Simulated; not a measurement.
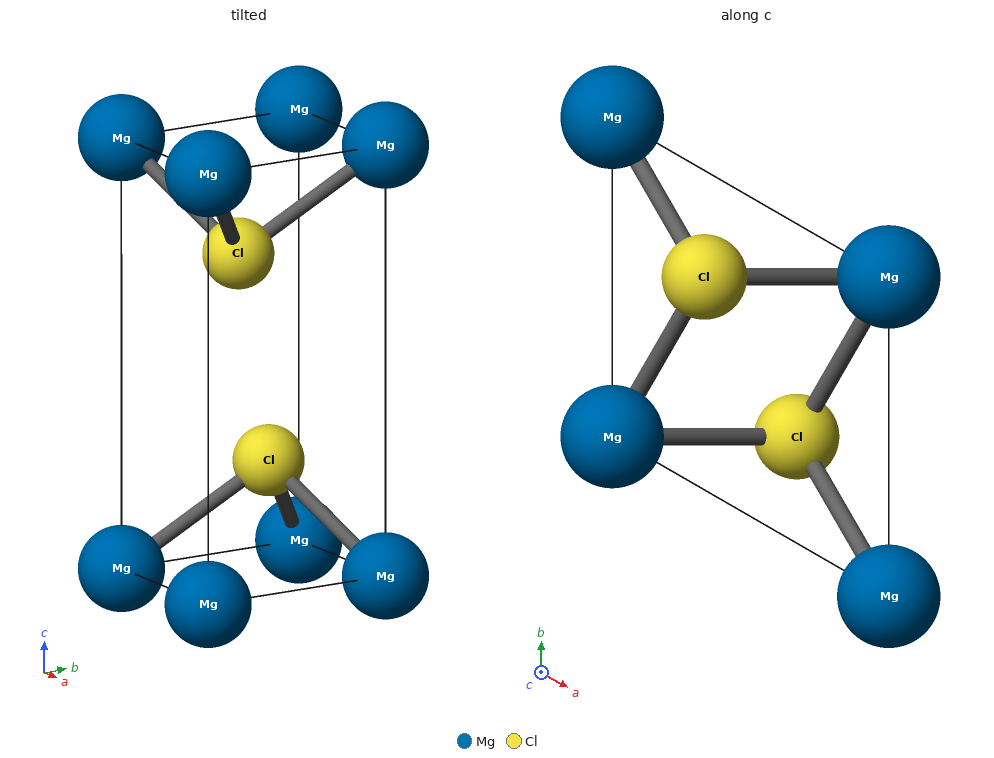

Drawn in the ball-and-stick manner and seen slightly off an axis and along the c axis. Thin lines show the conventional unit cell, with boundary atoms drawn in all their periodic places. Cell: a = 3.62 Å, b = 3.62 Å, c = 5.86 Å, α = 90.00°, β = 90.00°, γ = 120.00°.

It derives from a structure as deposited in the Crystallography Open Database. Earlier steps of the study may have refined or changed the cell and positions. It was the input of a calculation with the program.

> Describe the crystal.

Formula: MgCl₂. The symmetry is that of P-3m1 (No. 164), on a primitive hexagonal lattice. Prototype: cadmium iodide (CdI₂, 1T) type. Cell content 1 Mg, 2 Cl; Z = 1. Each Mg atom is coordinated by six Cl in an octahedral arrangement at about 2.5 Å. About every Cl there are three Mg in a trigonal pyramidal arrangement at about 2.5 Å. The contacts within bonding distance build MgCl2 layers parallel to (001).

The calculation: DFT PBE+D3(BJ), scalar-relativistic, plane waves, PAW, with 420 eV cutoff, the zone sampled with 9×9×4 points, Gaussian smearing of 0.02 eV, no spin polarisation.

> What is the electronic character?

An insulator at this level, with a gap of 5.54 eV, direct.

> Give the Bader charge of each element.

Mg +1.70 e; Cl -0.85 e.

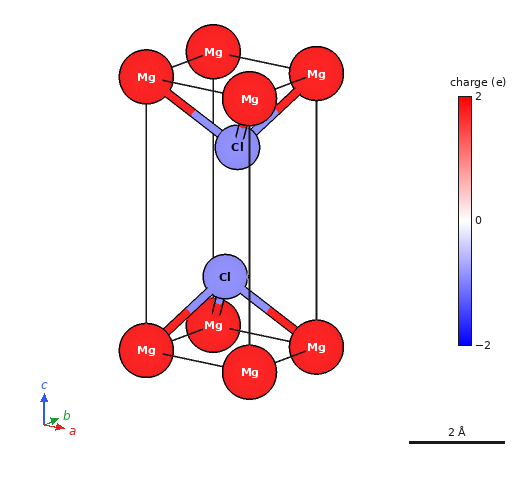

The atoms coloured by those charges. The run's cell of 3 atoms is drawn.

> Is the structure in equilibrium?

Yes. All forces vanish to within 0.01 eV/Å. The pressure is 0.0 GPa, close to zero.

Cost: the PBE+D3(BJ) single point behind this (3 atoms in its input) took 22 s (wall time) on one thread of Arm Neoverse V1. Command: `dft run input.yaml --threads 1 --pin off --max-ram 2560MiB --backend cpu --events-out ev --progress --plain --runs-dir out`. The host was shared, and the program was a development build.
